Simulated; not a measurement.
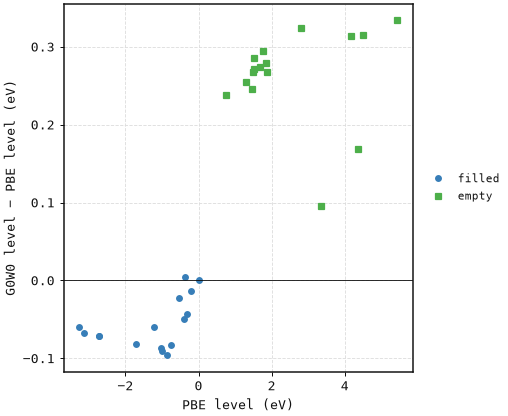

Change of each level from PBE to G0W0 against its PBE energy, both sets counted from their own valence top.

System: rocksalt PbTe, space group Fm-3m (No. 225), 2 atoms in the primitive cell, relaxed with r2SCAN+rVV10; cubic a = 6.491 Å. Starting point: PBE, built-in PAW set, no spin polarisation, no spin-orbit coupling, 6×6×6 k mesh, 420 eV cutoff, fixed occupations. Many-body step: G0W0 with empty bands 204, screening cutoff 120 eV and frequency treatment contour deformation.

> By how much does the gap open?

Over the k points that were corrected, the smallest gap goes from 0.76 eV in PBE (direct at L) to 1.00 eV in G0W0 (direct at L), a change of +0.24 eV (+31 %).

> What are the quasiparticle weights at the band edges?

The quasiparticle weight (renormalisation factor) lies between 0.69 and 0.78 for the top filled and first empty levels.

> Is the correction a rigid shift of the empty levels?

Counted from the valence top, the lowest empty level moves by +0.24 eV at L, +0.27 eV at (0.00, 0.17, −0.17) and +0.10 eV at X; over the 8 points that were corrected the shifts run from +0.10 to +0.33 eV: a spread of 0.23 eV on a mean of 0.25 eV, so one scissor shift doesn't describe this level. Only two empty levels a point were corrected, so a higher one could drop under them.

```
            k point  PBE direct gap (eV)  G0W0 direct gap (eV)
                  L                 0.76                  1.00
(0.00, 0.17, −0.17)                 1.72                  2.01
                  X                 6.08                  6.25
```

The GW screening of so narrow a gap isn't settled on this k mesh. Spin-orbit coupling is left out, which matters for Pb and Te. Bands, cutoffs and mesh are finite, so these values aren't at the basis limit.

Time and hardware: the run behind this (2 atoms in its input) took 83 s of wall time on one NVIDIA H100 GPU, with 4 threads of AMD EPYC 7R13 (Zen 3). The host was shared with other jobs. The program was a development build.
